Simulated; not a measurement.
Nudged elastic band, with input and output: Al7N8 (part 2 of 2)

The same run, continued: Al7N8 (defect cell, 15 atoms in the cell); DFT PBE, scalar-relativistic, plane waves, PAW, no spin polarisation; cutoff 420 eV, 4×4×4 k-mesh, Gaussian smearing of 0.05 eV. The structure derives from a Materials Project entry. The run did not end well. It belongs to a series of runs on one base structure; here: band between the two ends.

Geometry of the input (Å; fractional positions):
```
-4.4032  0.0000  4.4032
-4.4032  -4.4032  0.0000
0.0000  -4.4032  4.4032
Al 0.0038  -0.0038  0.5038
Al 0.0038  0.5038  -0.0038
Al 0.0038  -0.0038  -0.0038
Al 0.4962  0.5038  0.5038
Al 0.4962  -0.0038  0.5038
Al 0.4962  0.5038  -0.0038
Al 0.5000  0.0000  -0.0000
N  0.4113  0.3629  0.3629
N  0.3750  0.8750  0.3749
N  0.3750  0.3749  0.8750
N  0.3750  0.8750  0.8750
N  0.8629  0.3629  0.3629
N  0.8629  0.9113  0.3629
N  0.8629  0.3629  0.9113
N  0.8749  0.8750  0.8750
```

**What the program printed, continued**
```
NEB iter   8: max|band force component| = 5.818e-2 eV/Å  barrier→ = 2.6328 eV  barrier← = 2.6328 eV  CI = image 1  Δτ_max = 0.0052 Å  (7 SCF iters)
NEB image 1
iter 1 solved again at ethr=6.41e-6 eV; its pass at ethr=3.10e-3 eV (dr2=3.91e-3 eV) is discarded
SCF iter   1: F=—  HF=-6844.620476 eV  |F-HF|=—  |Δ(HF+E_count)|=         —  Δρ=1.27e-3  dr2=3.96e-3  ethr=6.41e-6  ⟨swp⟩=2.0  Hψ=5083  notcnv=0
preconditioner: auto → Kerker (q_TF=auto, 2.298 Å⁻¹)  [metal: Δε(μ)=0.022 eV  Ē_g=12.049 eV  σ=0.050 eV  W_gap=0.24  n_scr=26 (ndim 8)  ℏωp=22.2 eV  f_vac=0.000  D(μ)=9.23/eV (n_scr^D=88)]
SCF iter   2: F=—  HF=-6844.620199 eV  |F-HF|=—  |Δ(HF+E_count)|=   2.78e-4  Δρ=5.38e-4  dr2=7.65e-4  ethr=6.41e-6  ⟨swp⟩=1.0  Hψ=1656  notcnv=0
SCF iter   3: F=—  HF=-6844.620106 eV  |F-HF|=—  |Δ(HF+E_count)|=   9.25e-5  Δρ=1.70e-4  dr2=6.78e-5  ethr=1.25e-6  ⟨swp⟩=1.0  Hψ=1656  notcnv=0
SCF iter   4: F=—  HF=-6844.620388 eV  |F-HF|=—  |Δ(HF+E_count)|=   2.82e-4  Δρ=2.97e-5  dr2=2.00e-6  ethr=1.11e-7  ⟨swp⟩=2.1  Hψ=2448  notcnv=0
SCF iter   5: F=—  HF=-6844.620388 eV  |F-HF|=—  |Δ(HF+E_count)|=   6.25e-8  Δρ=1.09e-5  dr2=2.89e-7  ethr=3.28e-9  ⟨swp⟩=1.2  Hψ=1750  notcnv=0
SCF iter   6: F=-6844.620388 eV  HF=-6844.620388 eV  |F-HF|=2.24e-8  |Δ(HF+E_count)|=   3.01e-8  Δρ=4.47e-6  dr2=3.74e-8  ethr=1.64e-10  ⟨swp⟩=4.0  Hψ=4378  notcnv=0
SCF 11 converged in 6 iterations: F = -6844.620388 eV  dr2 = 3.74e-8
NEB image 1
NSCF: frozen V_eff on 36 k-points
the band table was solved once a step of the walk had ended and its energy, with any forces and stress, was formed, with the checks that follow a solve (7891 applications of the Hamiltonian). They found nothing against the state; the energy, forces and stress were not computed again (output.eigenvalues in the input reference)
NEB iter   9: max|band force component| = 2.231e-2 eV/Å  barrier→ = 2.6316 eV  barrier← = 2.6316 eV  CI = image 1  Δτ_max = 0.0000 Å  (6 SCF iters)
```

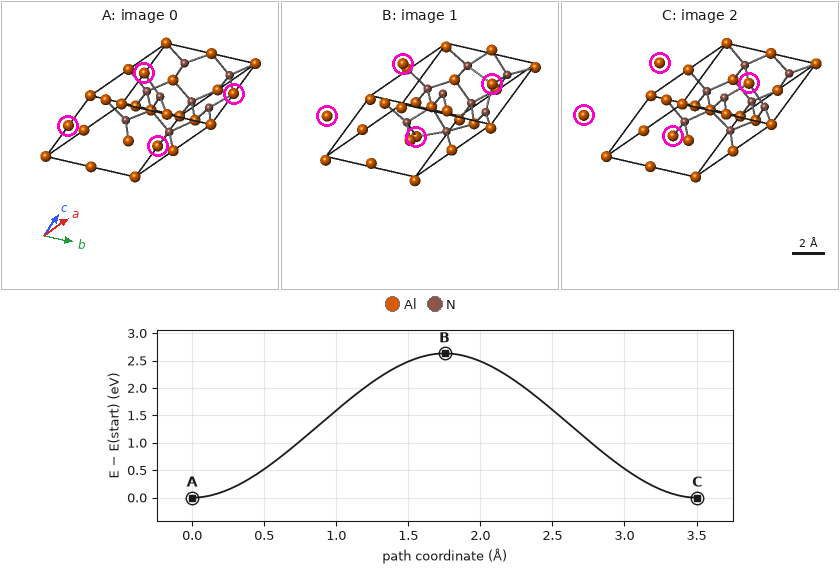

**Figure 1.** Images of the last band (counted from 0; ball-and-stick, reduced simulation cell, seen at an oblique angle), with the moving atom and its periodic copies ringed, above the energy along the path; the line is a cubic interpolation that uses the forces. The highest image is number 1, 2.632 eV above the start and 2.632 eV above the end (the climbing image); start and end have the same energy. The path is 3.50 Å long, and Al1 moves most (3.11 Å). The band had not converged after 9 iterations.

```
Step failed. What follows is not a result of the run: it is the report of the last solve that finished, which converged after 6 SCF iterations.
Free energy (F): -6844.620388 eV
Harris-Foulkes:  -6844.620388 eV  (|F-HF|=2.24e-8)
Internal energy: -6844.609351 eV  (E = F + TS)
E sigma→0 (E₀):  -6844.614870 eV
Entropy (-TS):   -0.011037 eV (-0.736 meV/atom)
Fermi energy:    6.025915 eV
--- Per-component energies (eV) ---
  E_band       = 42.775653
  E_kinetic    = 1215.717181
  E_local      = -1832.212301  (includes V_loc(G=0)·N_el)
  E_nonlocal   = 434.236135
  E_hartree    = 609.932687
  E_xc         = -761.957805
  E_vxc        = -817.447794  (∫ρ·V_xc dr)
  E_paw        = -4289.201130  (= ΣΔE_a)
  E_vpaw       = -177.383883  (= ΣTr[D̂ρ^β])
  E_aug_tail   = 0.000752  (compensation charges beyond the density's cutoff)
  E_ewald      = -2221.124870
  E_smearing   = -0.011037  (= −TS)
  E_closure    = 0.000000  (closes the sum)
  Σ components = -6844.620388   (vs F -6844.620388, Δ=0.00e0)
--- Forces (eV/Å), atoms counted from 1 ---
  atom   1  Al    -0.00000407     0.00000716     0.02132202
  atom   2  Al    -0.01824933     0.01826274    -0.02230103
  atom   3  Al    -0.00693752     0.00693180    -0.00992508
  atom   4  Al     0.01826151    -0.01824704    -0.02231197
  atom   5  Al     0.00693013    -0.00693687    -0.00993046
  atom   6  Al    -0.00721401    -0.00722035     0.00429577
  atom   7  Al     0.00722963     0.00722422     0.00426196
  atom   8  N     -0.00663071    -0.00364990     0.00408355
  atom   9  N      0.00372881     0.00662568     0.00392328
  atom  10  N      0.00000733     0.00000961    -0.00023593
  atom  11  N      0.00000987     0.00001033     0.00607054
  atom  12  N     -0.00026128    -0.00026501     0.02102116
  atom  13  N      0.00015169     0.00015205    -0.00824438
  atom  14  N     -0.00364551    -0.00662866     0.00408124
  atom  15  N      0.00662391     0.00372420     0.00392117
  max |Σ_I F_I| component: 3.18e-5 eV/Å
--- Band table (eV; the first three rows and the last of 36) ---
  k-point 0: bands = ["-9.0057", "-7.2913", "-7.0936", "-7.0589", "-6.7837", "-6.5926", "-6.4048", "-6.2180", "-0.4733", "0.3047", "0.3333", "0.3803", "0.6927", "1.5888", "2.2375", "3.6512", "3.9151", "4.1358", "4.1484", "4.4339", "4.5005", "4.5277", "4.9523", "5.2154", "5.3305", "5.3418", "5.4747", "5.9360", "6.1164", "6.1551", "6.1909", "6.5812", "9.1551", "9.9243", "10.1681", "10.2826", "12.4626", "12.4767", "13.0544", "13.3159", "13.8749", "14.0226", "14.4311", "15.1240", "15.7616", "15.7801"]
  k-point 1: bands = ["-8.8038", "-7.4809", "-7.2039", "-7.0395", "-6.7185", "-6.6748", "-6.4699", "-6.3207", "-0.1423", "0.5953", "0.6482", "0.8267", "0.9918", "1.8729", "2.5562", "3.2340", "3.6005", "3.9177", "3.9328", "4.2710", "4.3064", "4.5349", "4.5363", "4.6072", "5.0102", "5.1708", "5.3594", "5.3876", "5.6151", "6.0638", "6.0893", "6.5418", "9.8607", "10.6324", "10.9026", "10.9668", "12.3197", "13.1525", "13.4356", "13.6400", "14.0414", "14.2747", "14.7685", "14.8718", "15.1445", "15.2923"]
  k-point 2: bands = ["-8.3943", "-8.0163", "-7.1503", "-7.0061", "-6.7790", "-6.5581", "-6.5387", "-6.5178", "0.4701", "0.6899", "1.0068", "1.0436", "1.9024", "2.5274", "2.7496", "2.8559", "3.0903", "3.4750", "3.5537", "3.6630", "4.0077", "4.1963", "4.2833", "4.5344", "4.6537", "4.7381", "5.0089", "5.3361", "5.5137", "5.9544", "5.9846", "6.4971", "10.8735", "11.5776", "11.7366", "11.8620", "11.9711", "12.5272", "13.0391", "13.1859", "14.4891", "14.7128", "15.1361", "15.3090", "15.9060", "15.9993"]
  k-point 35: bands = ["-8.3089", "-8.1172", "-7.1069", "-6.9758", "-6.9538", "-6.5706", "-6.4891", "-6.4355", "0.4787", "1.0184", "1.1281", "1.2911", "1.3270", "2.2908", "2.5194", "2.7768", "2.8198", "3.2422", "3.6336", "3.7218", "3.9549", "4.4050", "4.7400", "4.8041", "4.8247", "4.9381", "4.9756", "5.0821", "5.6998", "5.8638", "6.0960", "6.2161", "10.8514", "11.7757", "11.8345", "12.2064", "12.2392", "12.2972", "12.5287", "12.6823", "14.5117", "14.5695", "15.0956", "15.3017", "15.5083", "16.0060"]
End of that report.
this run last wrote the band of iteration 9 to [file]
Error: NEB band stopped at iteration 9: every band force meets `neb.f_tol`, and the climbing image, 2.63 eV above the higher end point, is dissociated in a way that neither end point is, and its saddle order is undetermined (no order was read). Sites 0 and 11 (counted from 0) are 1.8 times as far apart as at the end point where they are nearer, so the climb may have torn a bond. Start a new band with more images (`neb.images`) or from another path (`neb.initial_path`). A path that does dissociate there converges only with that order determined (see `neb.climbing`), or under `neb.climbing: false`, which gives no saddle point. If the run saves its iterations (`checkpoint.write`), a resume makes this one's close again, and those of its solves that it does not hold; the last `neb_iteration` event holds every image's energy and geometry and what the close read of one, if anything (`data.images[]`: `lagrangian_ev`, `positions_ang`; `data.climbing_image`, where one climbs; `data.climbing_image_order`)
this run wrote the band of iteration 9 to [file] as well, whether or not its events were kept: a new run's `neb.initial_path` can list its `images[].positions_ang`
a run's events are kept only if it was started with --events-out <file>, and are in that file
```

**The last band as extended XYZ (Å, eV, eV/Å)**
```
15
Lattice="-4.4032 0.0000 4.4032 -4.4032 -4.4032 0.0000 0.0000 -4.4032 4.4032" Properties=species:S:1:pos:R:3:forces:R:3 image=0 energy=-6847.25204
Al    0.0000   -2.2016    2.2347   -0.0001  -0.0001   0.0045
Al   -2.2347   -2.2016    0.0000   -0.0045  -0.0001   0.0001
Al    0.0000    0.0331    0.0000    0.0000   0.0045   0.0000
Al   -4.4032   -4.4363    4.4032   -0.0001  -0.0045   0.0001
Al   -2.1685   -2.2016    4.4032    0.0046   0.0000   0.0000
Al   -4.4032   -2.2016    2.1685    0.0000   0.0000  -0.0046
Al   -2.2016    0.0000    2.2016    0.0000   0.0000   0.0000
N    -3.4088   -3.1959    3.4088    0.0008  -0.0008  -0.0008
N    -5.5042   -5.5037    3.3021    0.0053  -0.0053   0.0053
N    -3.3021   -5.5037    5.5042   -0.0053  -0.0053  -0.0053
N    -5.5042   -7.7058    5.5042    0.0053   0.0053  -0.0053
N    -5.3975   -3.1959    5.3975   -0.0008  -0.0008   0.0008
N    -7.8120   -5.6104    5.3975    0.0008   0.0008   0.0008
N    -5.3975   -5.6104    7.8120   -0.0008   0.0008  -0.0008
N    -7.7053   -7.7058    7.7053   -0.0053   0.0053   0.0053
15
Lattice="-4.4032 0.0000 4.4032 -4.4032 -4.4032 0.0000 0.0000 -4.4032 4.4032" Properties=species:S:1:pos:R:3:forces:R:3 image=1 energy=-6844.62039
Al    1.1008   -1.1008    2.5196    0.0000   0.0000   0.0213
Al   -2.1882   -2.2150    0.2171   -0.0182   0.0183  -0.0223
Al   -0.0782    0.0782   -0.2408   -0.0069   0.0069  -0.0099
Al   -4.4166   -4.3897    4.6202    0.0183  -0.0182  -0.0223
Al   -2.1234   -2.2798    4.1624    0.0069  -0.0069  -0.0099
Al   -4.4745   -2.2729    2.2175   -0.0072  -0.0072   0.0043
Al   -2.1303    0.0713    2.2175    0.0072   0.0072   0.0043
N    -3.3878   -3.4635    3.2918   -0.0066  -0.0037   0.0041
N    -5.3428   -5.4186    3.2918    0.0037   0.0066   0.0039
N    -3.3024   -5.5040    5.6740    0.0000   0.0000  -0.0002
N    -5.5040   -7.7055    5.3942    0.0000   0.0000   0.0061
N    -5.5040   -3.3024    5.6107   -0.0003  -0.0003   0.0210
N    -7.7055   -5.5039    5.0768    0.0002   0.0002  -0.0082
N    -5.6651   -5.5894    7.6950   -0.0036  -0.0066   0.0041
N    -7.6202   -7.5444    7.6950    0.0066   0.0037   0.0039
15
Lattice="-4.4032 0.0000 4.4032 -4.4032 -4.4032 0.0000 0.0000 -4.4032 4.4032" Properties=species:S:1:pos:R:3:forces:R:3 image=2 energy=-6847.25204
Al    2.2016    0.0000    2.2347    0.0000   0.0001   0.0045
Al   -2.2016   -2.1685    0.0000    0.0000   0.0045   0.0000
Al   -0.0331    0.0000    0.0000   -0.0046   0.0000   0.0000
Al   -4.3701   -4.4032    4.4032    0.0045   0.0000   0.0000
Al   -2.2016   -2.2347    4.4032    0.0000  -0.0046   0.0000
Al   -4.4032   -2.2016    2.2016    0.0000   0.0000   0.0000
Al   -2.2016    0.0000    2.1685    0.0000   0.0000  -0.0045
N    -3.3026   -3.3021    3.3021    0.0053  -0.0053   0.0053
N    -5.6104   -5.3975    3.4088    0.0008  -0.0008  -0.0008
N    -3.3026   -5.5042    5.5042    0.0053   0.0053  -0.0053
N    -5.5037   -7.7053    5.5042   -0.0053  -0.0053  -0.0053
N    -5.6104   -3.4088    5.3975    0.0008   0.0008   0.0008
N    -7.5991   -5.3975    5.3975   -0.0008  -0.0008   0.0008
N    -5.5037   -5.5042    7.7053   -0.0053   0.0053   0.0053
N    -7.5991   -7.8120    7.8120   -0.0008   0.0008  -0.0008
```

**Outcome**

```json
{"quantity": "outcome", "value": "not converged"}
{"quantity": "highest image above the start (band not converged)", "value": "2.632 eV"}
{"quantity": "highest image above the end", "value": "2.632 eV"}
{"quantity": "wall time", "value": "36 s (CPU time 2.3 min)"}
{"quantity": "peak memory", "value": "0.82 GiB"}
```

The run did not converge: “NEB band stopped at iteration 9: every band force meets `neb.f_tol`, and the climbing image, 2.63 eV above the higher end point, is dissociated in a way that neither end point is, and its saddle order is undetermined (no order was read). Sites 0 and 11 (counted from 0) are 1.8 times as far apart as at the end point where they are nearer, so the climb may have torn a bond …” Its last values aren't those of a finished run.

Hardware: 4 threads of Intel Xeon Platinum 8488C (Sapphire Rapids). The host was shared with other jobs. The program was a development build.
